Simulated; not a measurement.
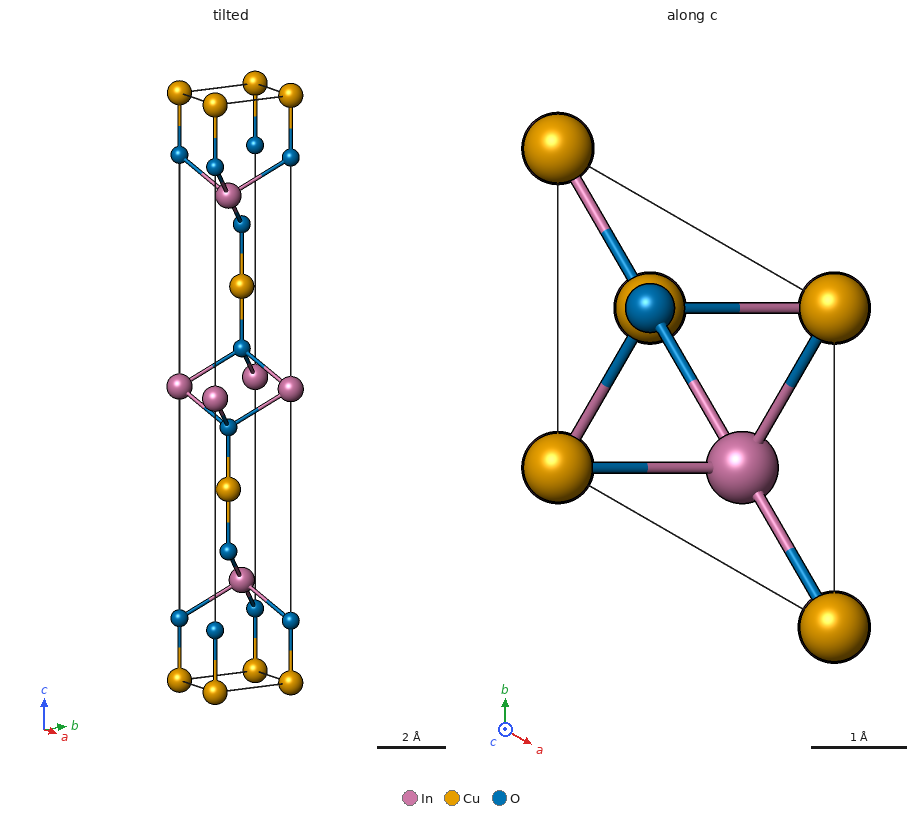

Ball-and-stick representation of a periodic structure, projected slightly off an axis and along the c axis. The edges of the conventional unit cell are marked.

Find the formula by counting the atoms in the cell.

InCuO2. The cell holds 3 In, 3 Cu, 6 O, counting shared atoms by their share.

What kind of lattice is this?

Rhombohedral (trigonal R) lattice; the crystal system is trigonal.

State the space group and its number.

R-3m (No. 166), with In on 3b, Cu on 3a and O on 6c.

Name the structure type.

Delafossite (3R) type.

Which atoms are bonded to Cu?

Each Cu has two O in a linear arrangement at about 1.8 Å.

How do the bonded atoms link up through the crystal?

The bonds build a three-dimensional framework.

The cell started as a structure based on an entry of the Crystallography Open Database. Earlier steps of the study may have refined or changed the cell and positions. The program was used for an electronic-structure calculation on it.

Time and hardware: a run of the PBE single point behind this (4 atoms in its input) took 23 s on one thread (processor not recorded). The program was a development build.
